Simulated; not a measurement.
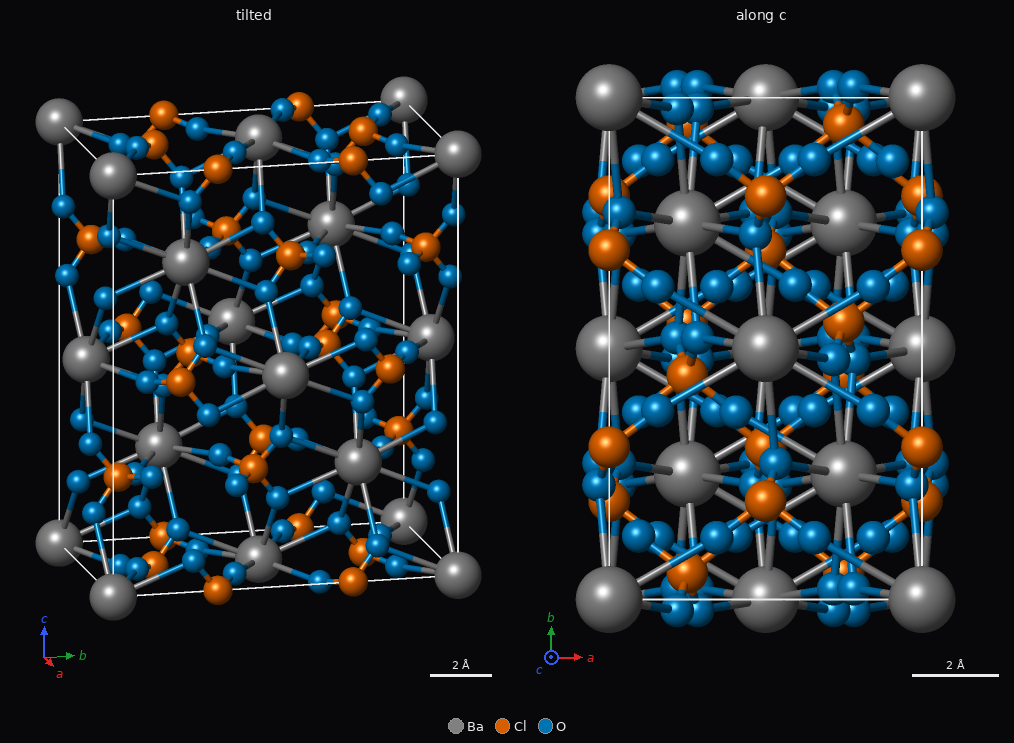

This ball-and-stick model is shown slightly off an axis and along the c axis. The wireframe shows the conventional unit cell. Cell: a = 7.286 Å, b = 11.688 Å, c = 14.304 Å, α = 90.00°, β = 90.00°, γ = 90.00°.

Characterise what is shown.

Chemical formula BaCl2O8. Space group Fddd (No. 70), lattice face-centred orthorhombic. Cell content: 8 Ba, 16 Cl, 64 O, that is 8 formula units. The coordination, counted out to bonding distance, is Ba 12, Cl 4 and O 2 to 3 (mean 2.5).

The cell started as a measured structure from the Crystallography Open Database. Earlier steps of the study may have refined or changed the cell and positions. A calculation with the program used it as input.

At this level of theory the cell isn't at rest (compressed, at 7 GPa and force components up to 1.7 eV/Å), so its distances can differ from those at equilibrium, the more so the softer the solid.

Cost: the PBE single point behind this (22 atoms in its input) needed 16 s of wall time on 4 threads of Arm Neoverse V1, with a peak memory of 1.2 GiB. The host was shared with other jobs. The program was a development build.
